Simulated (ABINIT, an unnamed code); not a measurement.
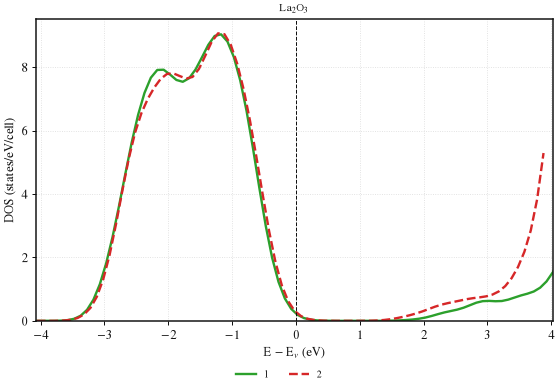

Total densities of states of La2O3, space group P321 (No. 150), 5 atoms in the cell (a = 6.370 Å, c = 3.290 Å (hexagonal axes)), by two methods on the same cell. The DOS curves are built from the levels of the k mesh with Gaussians 0.55 eV wide, which also blur the band edges; ripples of that width can come from the mesh. Each is counted from its own valence-band top.

Which curve is which? The methods: PBEsol (unnamed-code LAPW), r2SCAN (ABINIT).

Answer. 1 is r2SCAN (ABINIT); 2 is PBEsol (unnamed-code LAPW). r2SCAN (ABINIT) gives a gap of 1.94 eV and PBEsol (unnamed-code LAPW) gives a gap of 1.56 eV.

Settings. r2SCAN (ABINIT): JTH PAW PBE v2.0, no spin polarisation, no spin-orbit coupling, 4×4×7 k mesh, 762 eV cutoff, Fermi-Dirac smearing of 0.05 eV (ABINIT 10.8.3 (patched build)). PBEsol (unnamed-code LAPW): all-electron LAPW, no spin polarisation, no spin-orbit coupling, 5×5×8 k mesh, Fermi-Dirac smearing of 0.05 eV (unnamed code).

Gaps are the smallest over all k points computed. The two runs differ in program as well. Spin-orbit coupling is left out, which matters for La. Semilocal functionals put the empty 4f levels of La too low. LDA, GGA and most meta-GGA functionals understate gaps. The usual form of La2O3 is the A type (P-3m1). r2SCAN (ABINIT): the PAW data sets were made with another functional. r2SCAN (ABINIT): the mesh misses the band edges, which the band path finds closer together.

Wall-clock times with 5 atoms in the input: PBEsol band structure in the unnamed code, 14 s on 4 threads of Intel Xeon 6975P-C (Granite Rapids). The hosts were shared, so the times are rough. The unnamed code was a development build.
